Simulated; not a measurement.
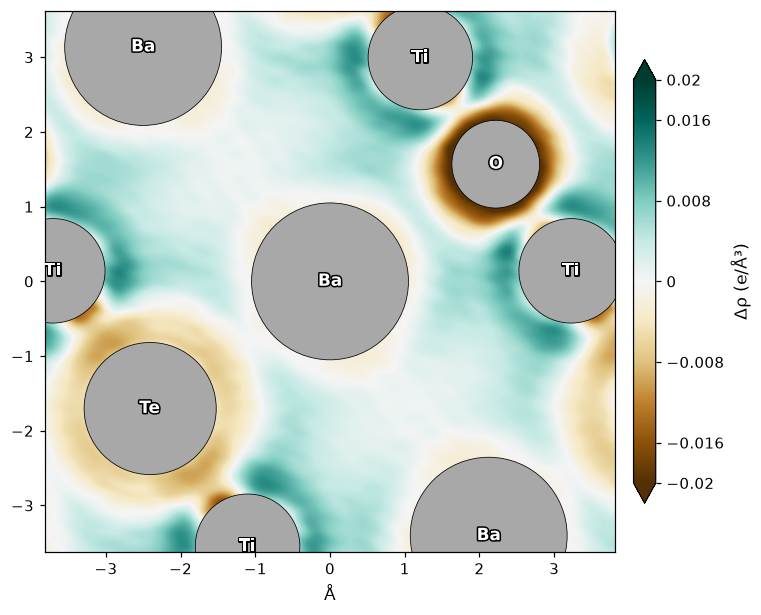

Ba4Ti4TeO11 (cell with a defect). Difference of the valence pseudo-densities of two functionals at the same geometry, on the (011̄) plane of the calculation cell: one of PBE and r2SCAN less the other.

Both computed with an electronic-structure code (plane waves, PAW), on the same k-point mesh. Grey discs cover the atomic cores.

### Which was subtracted from which, and what does the map show?

It is PBE less r2SCAN. Against r2SCAN, PBE gives more density around Ti (+0.004 e/Å³ on average at 1.1 Å from the nucleus), less density around Te (−0.006 e/Å³ on average at 1.0 Å from the nucleus), less density around O (−0.015 e/Å³ on average at 0.7 Å from the nucleus) and a change of −0.010 e/Å³ at the midpoint of Ti–Te.

Time and hardware: of two timed runs behind this (inputs of 20 atoms), the shorter took 51 s of wall time and the longer 94 s, on one thread of Arm Neoverse V2. The hosts were shared, so the times are rough. The program was a development build.
